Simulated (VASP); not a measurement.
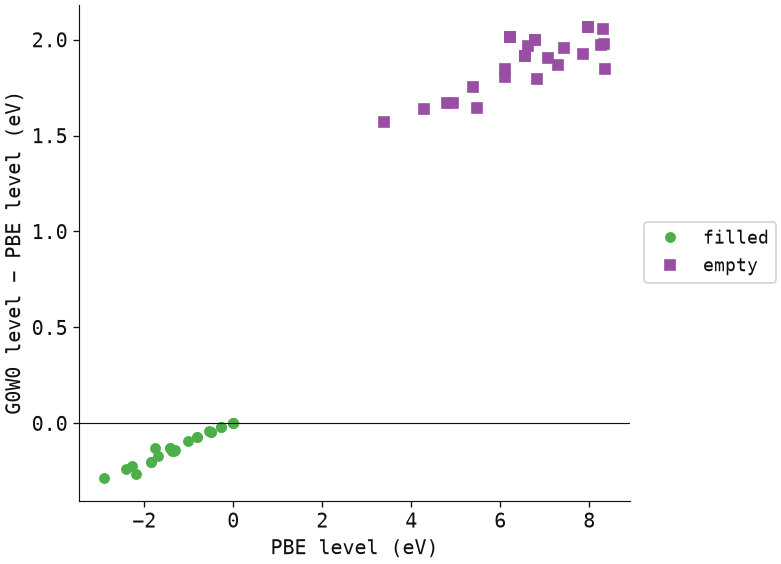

Change of each level from PBE to G0W0 against its PBE energy, both sets counted from their own valence top.

System: antifluorite-type Li₂S, space group Fm-3m, 3 atoms in the primitive cell; cubic a = 5.689 Å. Starting point: PBE, VASP PAW PBE potentials, release 64 (S_GW, Li_GW), no spin polarisation, no spin-orbit coupling, 4×4×4 k mesh, 450 eV cutoff, Gaussian smearing of 0.01 eV (VASP 6.6.1). Many-body step: G0W0 with cutoff of the response function 100 eV, frequency points 48, empty bands 154 and GW iterations 1.

What does G0W0 do to the gap?

Answer. Over the k points that were corrected, the smallest gap goes from 3.38 eV in PBE (Γ to X) to 4.95 eV in G0W0 (Γ to X), a change of +1.57 eV (+46 %).

Is the correction a rigid shift of the empty levels?

Answer. Counted from the valence top, the lowest empty level moves by +1.64 eV at Γ, +1.57 eV at X and +1.85 eV at L; over the 8 points that were corrected the shifts run from +1.57 to +1.85 eV: a spread of 0.28 eV on a mean of 1.70 eV, so one scissor shift describes this level only roughly. The top filled level also moves against the valence top, by −0.13 eV at X.

What are the quasiparticle weights at the band edges?

Answer. The quasiparticle weight (renormalisation factor) lies between 0.76 and 0.81 for the top filled and first empty levels.

| k point | PBE direct gap (eV) | G0W0 direct gap (eV) |
| --- | --- | --- |
| Γ | 4.29 | 5.93 |
| X | 4.81 | 6.51 |
| L | 6.63 | 8.52 |

The k mesh is coarse (spacing up to 0.48 Å⁻¹), so the values aren't converged. Bands, screening cutoff and mesh are small and nothing is extrapolated, so the quasiparticle values aren't converged.

Cost: the VASP run behind this (3 atoms in its input) took 3 min (wall time) on one MPI rank of Intel Xeon Platinum 8175M (Skylake/Cascade Lake). The command was `mpirun -np 1 vasp_std > vasp.out`. The host was shared with other jobs, which can slow a run.
